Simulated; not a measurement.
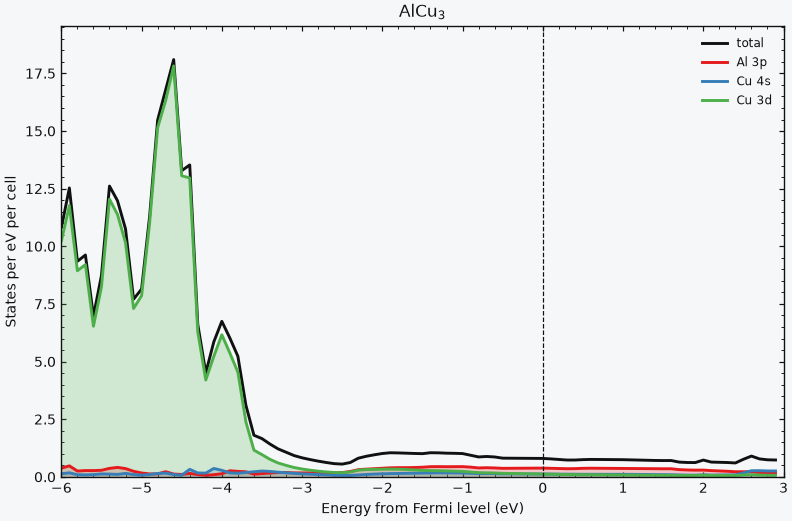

Density of states. Energies are counted from the Fermi level. The partial curves are projected on Löwdin-orthogonalised atomic shells.

The input:

```
crystal:
  lattice:
    - [3.6869278705, 0.0, 0.0]
    - [0.0, 3.6869278705, 0.0]
    - [0.0, 0.0, 3.6869278705]
  atoms:
    - { symbol: Al, position: [0.0, 0.0, 0.0] }
    - { symbol: Cu, position: [0.5, 0.5, 0.0] }
    - { symbol: Cu, position: [0.5, 0.0, 0.5] }
    - { symbol: Cu, position: [0.0, 0.5, 0.5] }
basis:
  ecutwfc: 420
kpoints:
  mp_grid: { grid: [8, 8, 8] }
hamiltonian:
  xc: pbe0
scf:
  occupations: { method: gaussian, width: 0.1 }
output:
  forces: true
  stress: true
  eigenvalues: true
  populations: true
  dos: { projected: true, de: 0.02 }
  bader: false
```

Launched with:
```bash
dft run input.yaml --threads 2 --pin off --max-ram 5120MiB --backend cpu --events-out ev --progress --plain --runs-dir out
```

**What is the density of states at the Fermi level?**

It is a metal. The density of states at the Fermi level is about 0.79 per eV and cell (mean within 0.25 eV), or 0.2 per atom.

**Which states dominate at the Fermi level?**

By projected weight, the states within 0.3 eV of the Fermi level are Al 3p (55 %), Cu 4s (20 %) and Cu 3d (20 %).

**Where is the tallest peak in the window, and which states make it?**

The tallest peak in the window is at −4.6 eV; by projected weight it is Cu 3d almost alone.

Time and hardware: the PBE0 single point behind this (4 atoms in its input) took 3.7 min of wall time on 2 threads of Arm Neoverse N1, with a peak memory of 3.8 GiB. The host was shared with other jobs. The program was a development build.
